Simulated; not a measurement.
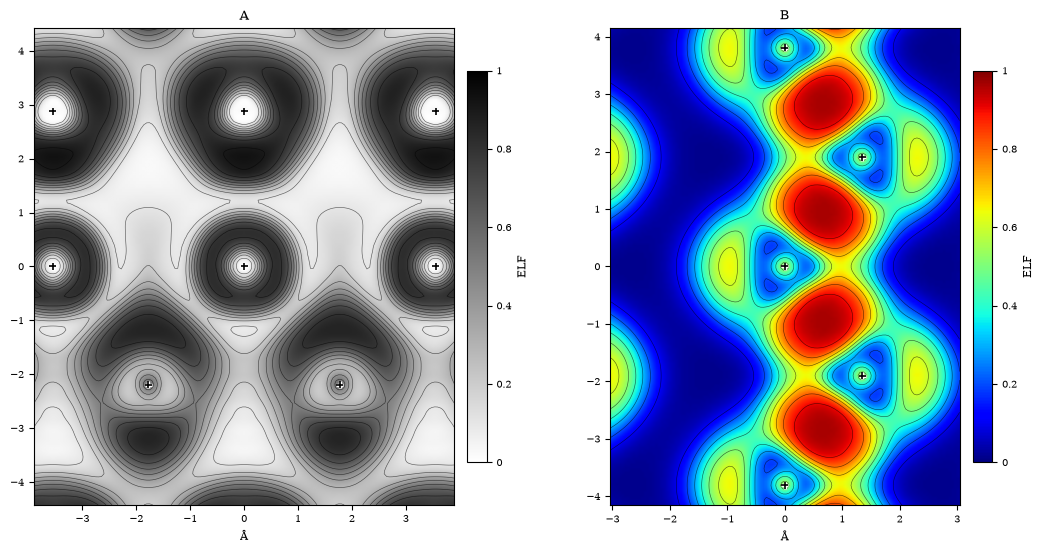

The ELF of 2 systems, each on a plane through atoms (crosses mark nuclei in the plane).

Theory: DFT HSE06, scalar-relativistic, plane waves, PAW.

System 1: Si, the (101) plane of the conventional cell. Space group Fd-3m; changed on purpose from its base cell (volume × 0.97); computed pressure about 3 GPa in this cell.

```cif
data_structure
_symmetry_space_group_name_H-M 'P 1'
_symmetry_Int_Tables_number 1
_cell_length_a 5.3857
_cell_length_b 5.3857
_cell_length_c 5.3857
_cell_angle_alpha 90.000
_cell_angle_beta 90.000
_cell_angle_gamma 90.000
_cell_volume 156.22
loop_
_atom_site_label
_atom_site_type_symbol
_atom_site_fract_x
_atom_site_fract_y
_atom_site_fract_z
_atom_site_occupancy
Si1 Si 0.25000 0.25000 0.25000 1
Si2 Si 0.75000 0.75000 0.25000 1
Si3 Si 0.75000 0.25000 0.75000 1
Si4 Si 0.25000 0.75000 0.75000 1
Si5 Si 0.00000 0.00000 0.00000 1
Si6 Si 0.50000 0.50000 0.00000 1
Si7 Si 0.50000 0.00000 0.50000 1
Si8 Si 0.00000 0.50000 0.50000 1
```

System 2: ZrSiS, the (010) plane of the conventional cell. Space group P4/nmm; computed pressure about −2 GPa in this cell.

**Match each panel to its system.**

Panel A is system 2, ZrSiS: the plane holds Zr, Si and S. Zr–Si (2.82 Å): the ELF peaks at about 0.80 in the valence shell of Si, 1.0 Å from its nucleus, and is about 0.45 at the midpoint. Panel B is system 1, Si: the plane holds Si. Si–Si (2.33 Å): the ELF peaks at about 0.95 between the atoms (localised, covalent bonding).

Run times: of two timed runs behind this (HSE06 single point; inputs of 2 to 6 atoms), the shorter needed 4.1 s of wall time and the longer 12 min, on 4 threads of Arm Neoverse V2. Launch command: `dft run input.yaml --threads 4 --pin off --max-ram 10240MiB --backend cpu --events-out ev --progress --plain --runs-dir out`. The hosts were shared, so the times are rough. The program was a development build.
